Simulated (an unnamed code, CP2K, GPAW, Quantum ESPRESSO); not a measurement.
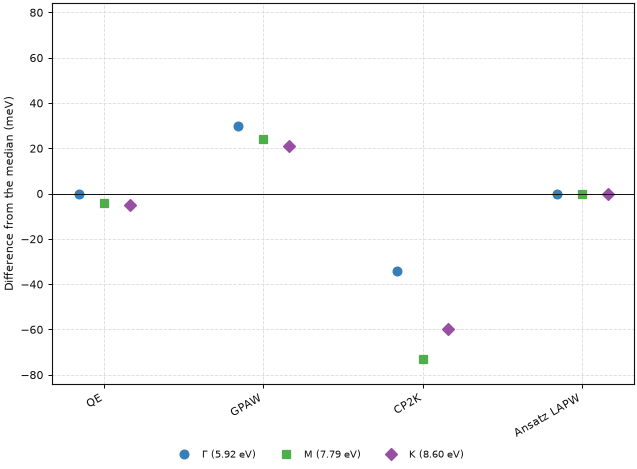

Direct gap at each named k point, for SiO2, space group P6_422, 9 atoms in the cell; a = 5.061 Å, c = 5.541 Å (hexagonal axes). Four programs ran PBE (no spin polarisation, no spin-orbit coupling) on the same cell and 6×6×5 k mesh. The plot shows each result less the median of the plane-wave and all-electron runs, which the legend gives. The cell is at 8 GPa in GPAW. The smallest gap over all k points computed is less than these values: 5.75 eV in GPAW, from the valence top at a point off the named ones to the conduction bottom at Γ.

What spread should one expect between these programs?

Answer. The plane-wave and all-electron programs (GPAW, unnamed-code LAPW and Quantum ESPRESSO) agree within 31 meV at these points. CP2K departs by up to −73 meV (at M).

| program | kind | valence electrons | Γ (eV) | M (eV) | K (eV) |
| --- | --- | --- | --- | --- | --- |
| Quantum ESPRESSO | plane waves | 48 | 5.915 | 7.784 | 8.598 |
| GPAW | plane waves | 48 | 5.945 | 7.812 | 8.624 |
| CP2K | local basis | 48 | 5.881 | 7.715 | 8.543 |
| unnamed-code LAPW | all-electron | – | 5.915 | 7.788 | 8.603 |

Settings. SSSP 1.3 efficiency PBE, 748 eV cutoff, Fermi-Dirac smearing of 0.05 eV (Quantum ESPRESSO). GPAW PAW data sets (gpaw-data 1.2.1), 800 eV cutoff, Fermi-Dirac smearing of 0.05 eV (GPAW). POTENTIAL_UZH Si GTH-PBE-q4, O GTH-PBE-q6; TZVP-MOLOPT-PBE-GTH basis, Fermi-Dirac smearing of 0.05 eV (CP2K 2026.2). all-electron LAPW, Fermi-Dirac smearing of 0.05 eV (unnamed code).

LDA, GGA and most meta-GGA functionals understate gaps. The usual form of SiO2 is α-quartz. CP2K: the basis of atomic orbitals isn't converged, which shifts gaps and empty levels.

Wall times with 9 atoms in the input: PBE single point in the unnamed code, 82 s on 8 threads. The hosts were shared with other jobs. The unnamed code was a development build. Quantum ESPRESSO was version 7.5.
